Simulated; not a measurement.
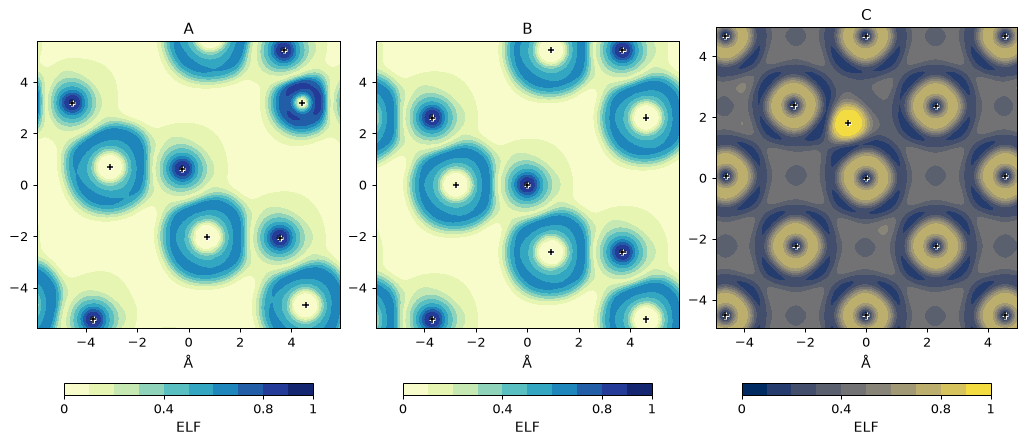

The electron localisation function of 3 systems, each on a plane through atoms (crosses mark nuclei in the plane).

The calculation used an electronic-structure code, DFT LDA, scalar-relativistic, plane waves, PAW.

System 1: Nb32H (cell with a defect), the (101) plane of the calculation cell. Computed without spin polarisation.

```
Nb H
1.0
     0.00000    6.49533    6.49533
    -6.49533    6.49533    0.00000
    -6.49533    0.00000    6.49533
Nb H
32 1
Direct
  0.99256 0.00117 0.00745
  0.99988 0.49918 0.00013
  0.00034 0.00056 0.49875
  0.12425 0.12448 0.12583
  0.99956 0.50173 0.49793
  0.12564 0.62408 0.12529
  0.12365 0.13230 0.61707
  0.24980 0.25148 0.24769
  0.50208 0.99921 0.00045
  0.12567 0.62270 0.62411
  0.25119 0.74974 0.24974
  0.24985 0.25010 0.75016
  0.37559 0.37500 0.37436
  0.50126 0.49964 0.99967
  0.50074 0.99918 0.49928
  0.62314 0.12524 0.12665
  0.25183 0.74182 0.74818
  0.37510 0.87363 0.37483
  0.37590 0.37248 0.87434
  0.50098 0.49854 0.49903
  0.62626 0.62393 0.12547
  0.62565 0.12494 0.62442
  0.74920 0.25029 0.25081
  0.38294 0.87302 0.87636
  0.62518 0.62355 0.62491
  0.74985 0.74924 0.25016
  0.75028 0.25066 0.74882
  0.87454 0.37564 0.37376
  0.75232 0.74895 0.75022
  0.87336 0.87502 0.37687
  0.87418 0.37455 0.87576
  0.87472 0.87499 0.87437
  0.18775 0.93698 0.81226
```

System 2: CdTe, the (100) plane of the calculation cell. Space group F-43m; a cell that goes back to a database of computed crystals (as listed there, or changed since), not necessarily the ambient phase.

System 3: Cd16Te15N (cell with a defect), the (100) plane of the calculation cell. Spin-polarised.

```
CELL_PARAMETERS angstrom
-6.40919 6.40919 -6.40919
6.40919 6.40919 6.40919
6.40919 -6.40919 -6.40919
ATOMIC_POSITIONS crystal
Cd 0.25007 0.74959 0.94444
Cd 0.99384 0.99524 0.99563
Cd 0.44479 0.74948 0.74984
Cd 0.75226 0.25176 0.00653
Cd 0.25006 0.94391 0.74975
Cd 0.49581 0.49322 0.99569
Cd 0.00471 0.24788 0.75036
Cd 0.74854 0.75006 0.50454
Cd 0.49581 0.99524 0.49359
Cd 0.74852 0.50419 0.75032
Cd 0.00470 0.74996 0.24823
Cd 0.25056 0.24786 0.50449
Cd 0.05449 0.55394 0.55442
Cd 0.75235 0.00627 0.25209
Cd 0.50679 0.25176 0.25209
Cd 0.25055 0.50416 0.24823
N 0.24966 0.74886 0.74935
Te 0.01118 0.99651 0.75027
Te 0.49708 0.74985 0.51078
Te 0.75023 0.24968 0.75019
Te 0.25039 0.99645 0.51084
Te 0.49704 0.51046 0.75027
Te 0.00396 0.26371 0.50377
Te 0.75022 0.74987 0.25005
Te 0.48952 0.98896 0.23588
Te 0.76422 0.50339 0.50368
Te 0.01111 0.74987 0.99687
Te 0.25042 0.24965 0.25006
Te 0.00388 0.50332 0.26398
Te 0.73613 0.98901 0.98933
Te 0.48940 0.23539 0.98923
Te 0.25041 0.51058 0.99683
```

Question: Which map belongs to which system?

Answer: Panel A is system 3, Cd16Te15N: the plane holds Cd, N and Te. Cd–N (2.16 Å): the ELF peaks at about 0.85 in the valence shell of N, 0.6 Å from its nucleus, and is about 0.20 at the midpoint; no shared electron pair shows on this line. Panel B is system 2, CdTe: the plane holds Cd and Te. Cd–Te (2.78 Å): the ELF is about 0.50 at the midpoint. Panel C is system 1, Nb32H: the plane holds Nb and H. Nb–H (1.89 Å): the ELF climbs to about 1 towards the hydrogen.

Wall times: LDA single point (32 atoms), 48 s on 4 threads; LDA relaxation (2 runs, 32 to 33 atoms), 3.6 to 28 min each on 4 to 8 threads. They ran on Intel Xeon at 2.7 GHz. Launch command of the longest: `dft run input.yaml --threads 4 --pin off --max-ram 8192MiB --backend cpu --events-out ev --progress --plain --runs-dir out`. Each time covers all that its run computed. The hosts were shared with other jobs. The program was a development build.
